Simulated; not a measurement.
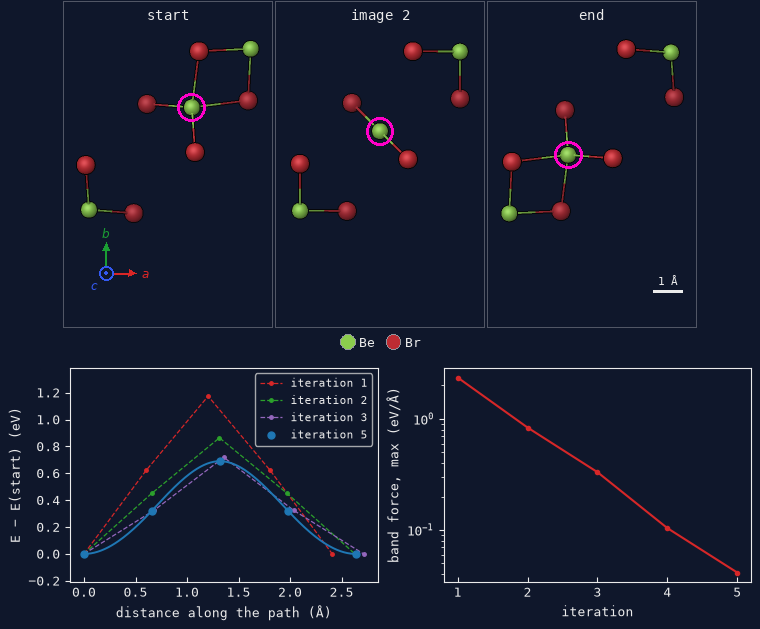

A nudged-elastic-band calculation for a defect cell of composition Be$_{7}$Br$_{16}$ (cell charge −2) with a Be vacancy (23 atoms in the cell). Images are numbered from 0 (start) to 4 (end). The plot follows the band through its iterations. The picture is a ball-and-stick view of the atoms within 4.2 Å of the middle of the path, seen along the c axis. The moving atom is ringed, with any periodic copies. Bonds to atoms that aren't drawn are left out.

All numbers below come from an electronic-structure code, DFT PBE+D3(BJ), scalar-relativistic, plane waves, PAW. Run with plane-wave cutoff 420 eV; k-point mesh 4 × 4 × 2; Gaussian smearing 0.05 eV; 3 movable images; no climbing image; force threshold 0.05 eV/Å; iteration limit 60.

Question: Judge this run.

Answer: The run is converged, with reservations. The band converged in 5 iterations. The largest component of the band force went from 2.4 to 0.041 eV/Å. No image climbed, so unless symmetry puts the highest image on the saddle point, the true maximum along this path can be higher. The first iteration put the highest image at 1.17 eV. The two ends have the same energy, and the highest point, image 2, lies 0.69 eV above the start.

Limits of the set-up: the periodic images lie only 7.8 Å apart, so the values are limited by the cell's size; the cell is charged, on a uniform background, and energies carry no finite-size correction.

The run took 9.8 min on 4 threads of Arm Neoverse V1 (shared host), peak memory 3.7 GiB.
